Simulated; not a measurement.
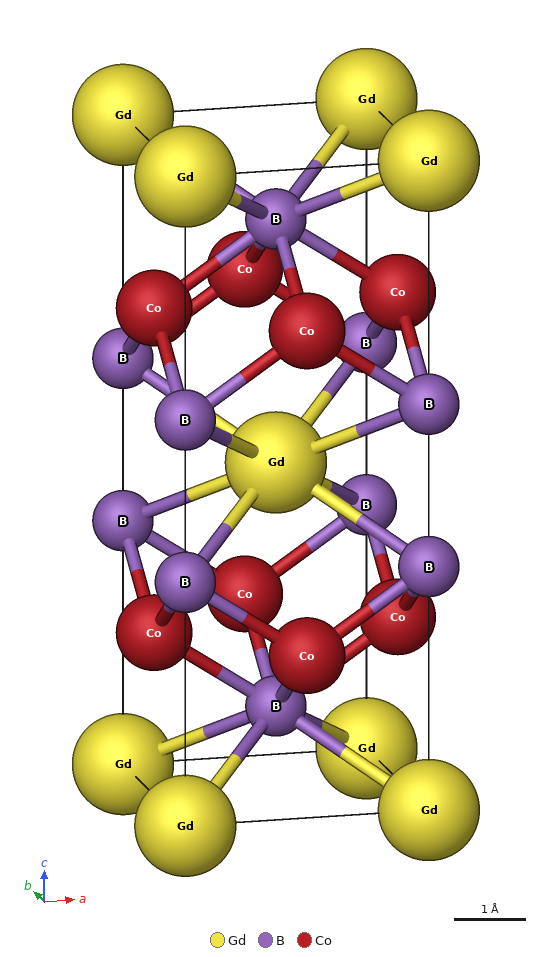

Shown here is a ball-and-stick view of the crystal, taken slightly off an axis. The conventional unit cell is drawn as a box.

Edges and angles: a = 3.58 Å, b = 3.58 Å, c = 9.57 Å, α = 90.00°, β = 90.00°, γ = 90.00°.

Which compound is drawn?

GdCo₂B₂. The cell holds 2 Gd, 4 Co, 4 B, counting shared atoms by their share.

State the lattice type.

Body-centred tetragonal.

State the space group and its number.

I4/mmm (No. 139), with Gd on 2a, B on 4e and Co on 4d.

Name the structure type.

ThCr₂Si₂ type.

Note that this is a structure as deposited in the Crystallography Open Database, scaled to 100.8 % of the listed volume, and that it hasn't been relaxed. The program was used for an electronic-structure calculation on it.

At this level of theory the cell isn't at rest (stretched, at -11 GPa and force components up to 1.6 eV/Å), so its distances can differ from those at equilibrium, the more so the softer the solid.

Time and hardware: the run behind this (5 atoms in its input) needed 76 s on one thread (processor not recorded). The program was a development build.
